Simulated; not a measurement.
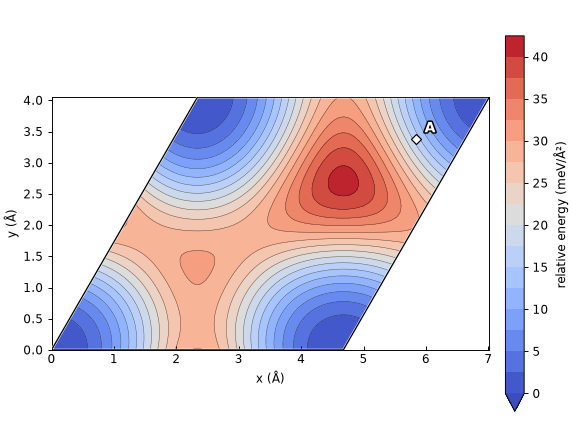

CdTe (P6_3mc, No. 186; 8 atoms in the cell). Gamma surface: rigid slide across a plane, one fault a cell; the plane is (0 0 1) of the conventional cell, and the faces at the cut hold Cd and Te. Places are given modulo a cell vector. The map is drawn in real space over the plane of the slide. Nothing is relaxed (rigid halves, spacing across the cut fixed). The scan uses a 6 × 6 grid; 10 points were computed and 26 follow by symmetry. All energies are given in meV/Å² relative to the lowest grid point. The calculation used DFT PBE, scalar-relativistic, plane waves, PAW. Settings: cutoff 420 eV, k-mesh 7×7×2 in the order of the run's cell vectors, gaussian smearing 0.05 eV, no spin polarisation.

The picture shows filled contours, the outline of one cell of the plane, the point A. Between grid points the surface is interpolated.

Is A at rest? If not, where is it pushed?

Answer. A, at (5/6, 5/6) of the cell vectors, is not a stationary point. The computed force is 0.47 eV/Å in the plane, pointing up and right in the picture (components 0.40 and 0.23 eV/Å, for the cell of 18.93 Å², or 25 meV/Å² for each Å).

PAW datasets: the set soft_1.

Timing: the run behind this (8 atoms in its input) took 8.8 min (wall time) on 2 threads of Arm Neoverse V1. Command: `dft run input.yaml --threads 2 --pin off --max-ram 4096MiB --backend cpu --events-out ev --progress --plain --runs-dir out`. The host was shared with other jobs. The program was a development build.
